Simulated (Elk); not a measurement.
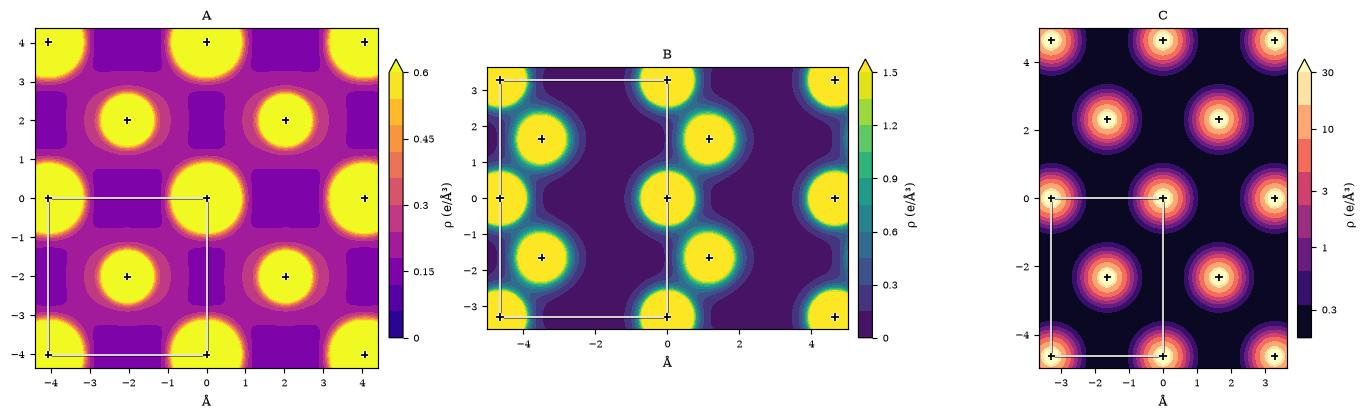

The electron density of 3 systems, each on a plane through atoms (crosses mark nuclei in the plane).

Level of theory: Elk, Kohn-Sham DFT of a periodic cell, PBE, APW+lo converged.

System 1: TiAl, the (11̄0) plane of the conventional cell. Space group P4/mmm.

```xyz
2
Lattice="2.8373 0.0000 0.0000 0.0000 2.8373 0.0000 0.0000 0.0000 4.0591" Properties=species:S:1:pos:R:3 pbc="T T T"
Ti    0.0000    0.0000    0.0000
Al    1.4186    1.4186    2.0295
```

System 2: CuO, the (101) plane of the conventional cell. Space group F-43m; a generated structure, not necessarily the stable one; built by placing these elements on a known structure type.

```cif
data_structure
_symmetry_space_group_name_H-M 'P 1'
_symmetry_Int_Tables_number 1
_cell_length_a 4.6545
_cell_length_b 4.6545
_cell_length_c 4.6545
_cell_angle_alpha 90.000
_cell_angle_beta 90.000
_cell_angle_gamma 90.000
_cell_volume 100.84
loop_
_atom_site_label
_atom_site_type_symbol
_atom_site_fract_x
_atom_site_fract_y
_atom_site_fract_z
_atom_site_occupancy
Cu1 Cu 0.50000 0.50000 0.00000 1
Cu2 Cu 0.00000 0.50000 0.50000 1
Cu3 Cu 0.00000 0.00000 0.00000 1
Cu4 Cu 0.50000 0.00000 0.50000 1
O1 O 0.25000 0.75000 0.25000 1
O2 O 0.75000 0.75000 0.75000 1
O3 O 0.75000 0.25000 0.25000 1
O4 O 0.25000 0.25000 0.75000 1
```

System 3: Ti, the (011) plane of the conventional cell. Space group Im-3m.

**Match each panel to its system.**

Panel A is system 1, TiAl: the plane holds Ti and Al. Ti–Al (2.85 Å): the density is about 0.2 e/Å³ at the midpoint. Panel B is system 2, CuO: the plane holds Cu and O. Cu–O (2.02 Å): ρ is about 0.55 e/Å³ halfway. Panel C is system 3, Ti: the plane holds Ti. Ti–Ti (2.84 Å): ρ at the midpoint is about 0.19 e/Å³.

Time and hardware: 3 timed runs behind this (PBE single point) needed 12 s to 4.9 min of wall time each, on 4 threads of Arm Neoverse N1 or Intel Xeon Platinum 8259CL (Skylake/Cascade Lake). Launch command: `OMP_NUM_THREADS=4 elk`. The hosts were shared, so the times are rough.
